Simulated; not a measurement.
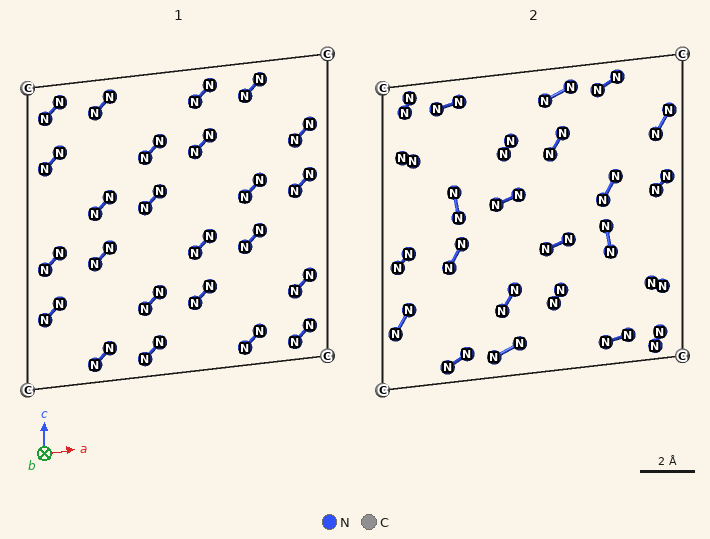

Two geometries of a defect cell of composition CN48, drawn at one scale. One is the start of a relaxation, the other its converged end. Style: ball-and-stick. Shown: the cell of the calculation, along the b axis.

Level of theory: DFT PBEsol, scalar-relativistic, plane waves, PAW. Set-up: plane-wave cutoff 420 eV; k-point mesh 2 × 2 × 2; occupations gaussian; smearing width 0.01 eV; mesh shifted by (0.5, 0.5, 0.5); no spin polarisation; atoms relaxed in a fixed cell; force threshold 0.025 eV/Å; at most 45 steps.

Question: Which geometry has the lower energy?

Answer: Structure 2 is the relaxed one. Case: C interstitial, charge +0, atoms relaxed at the host's cell. After 15 accepted moves (23 points after the start) the energy has fallen by 0.368 eV per cell of the calculation. The largest force component goes from 0.2 to 0.0086 eV/Å. The line search rejected the trial steps at points 1, 7, 9, 13, 18 of the run, counted from 0. 3 steps only repeated the SCF at the same geometry. The forces were under the threshold at step 8 (counted from 0), but the run went on from there. The largest moves, 0.57 Å, are those of N atoms. C stays in place. The lattice vectors keep their values. Near-neighbour distances that change, for instance: N–N 1.100 → 1.107 Å. The run may lie on a higher electronic state than the lowest, so the end point isn't shown to be the ground-state structure.

The PBEsol relaxation behind this (49 atoms in its input) took 3.3 min of wall time on 4 threads of AMD EPYC 9R45 (Zen 5), with a peak memory of 3.3 GiB. Launch command: `dft run input.yaml --threads 4 --pin off --max-ram 6144MiB --backend cpu --events-out ev --progress --plain --runs-dir out`. The machine was shared, so the time is rough. The program was a development build.
